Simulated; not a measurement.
Take the following structure.

```
Cr Cu O
1.0
     3.01245    0.00000    0.00000
    -1.50622    2.60886    0.00000
     0.00000    0.00000   17.11255
Cr Cu O
3 3 6
Direct
  0.66667 0.33333 0.83333
  0.33333 0.66667 0.16667
  0.00000 0.00000 0.50000
  0.00000 0.00000 0.00000
  0.66667 0.33333 0.33333
  0.33333 0.66667 0.66667
  0.33333 0.66667 0.77510
  0.00000 0.00000 0.89157
  0.00000 0.00000 0.10843
  0.66667 0.33333 0.22490
  0.66667 0.33333 0.44177
  0.33333 0.66667 0.55823
```

Q: What crystal do these data define?

A: The structure is one of CrCuO2. It is rhombohedral (trigonal R), space group R-3m (No. 166). In terms of structure types, this is delafossite (3R) type. The cell comprises 3 formula units: 3 Cr, 3 Cu, 6 O. About every Cr there are six O in a distorted octahedral arrangement at 2.00 Å. The neighbours of Cu are two O in a linear arrangement at 1.86 Å. Each O atom is coordinated by three Cr and one Cu in a distorted tetrahedral arrangement (2.00 Å to Cr, 1.86 Å to Cu). Some metal-metal contacts may not be counted. The bonds build a three-dimensional framework.

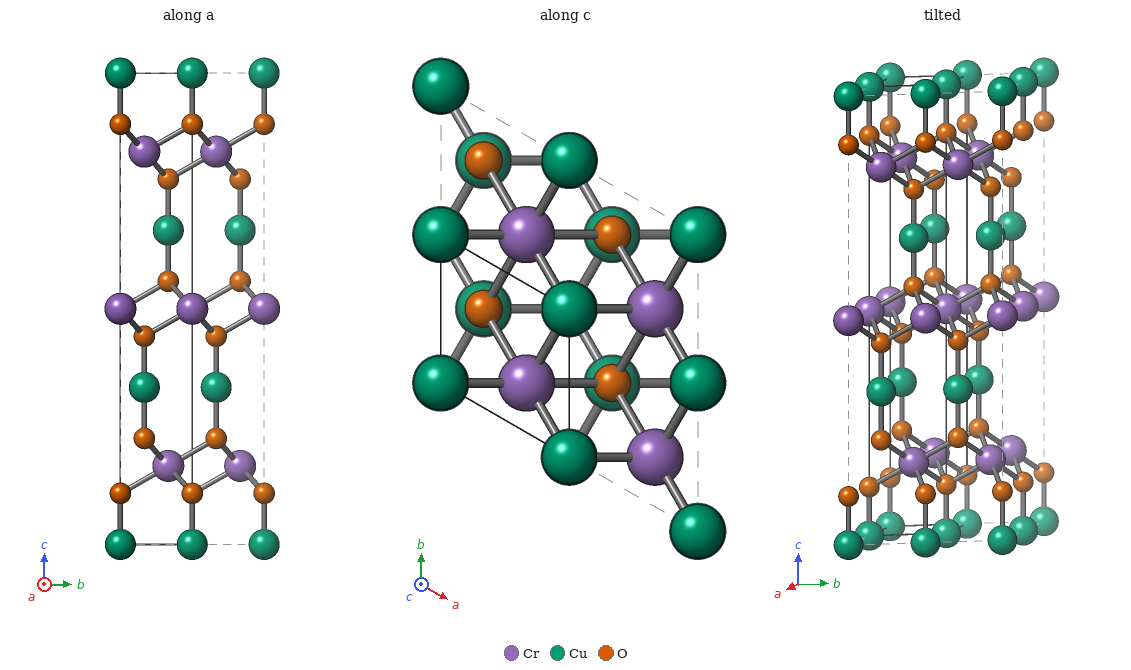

The structure above is drawn in ball-and-stick style and viewed along the a axis, along the c axis and slightly off an axis. The picture spans 2×2×1 cells, one conventional unit cell being drawn with solid lines.

The cell started as a structure as deposited in the Crystallography Open Database. Earlier steps of the study may have refined or changed the cell and positions. The program was used for an electronic-structure calculation on it.

Time and hardware: the run behind this (4 atoms in its input, 2 SCF iterations) needed 32 s (wall time) on one thread of Intel Xeon Platinum 8375C (Ice Lake), with a peak memory of 0.66 GiB. The command was `dft run input.yaml --threads 1 --pin off --max-ram 2560MiB --backend cpu --events-out ev --progress --plain --runs-dir out`. The host was shared, so the time is rough. The program was a development build.
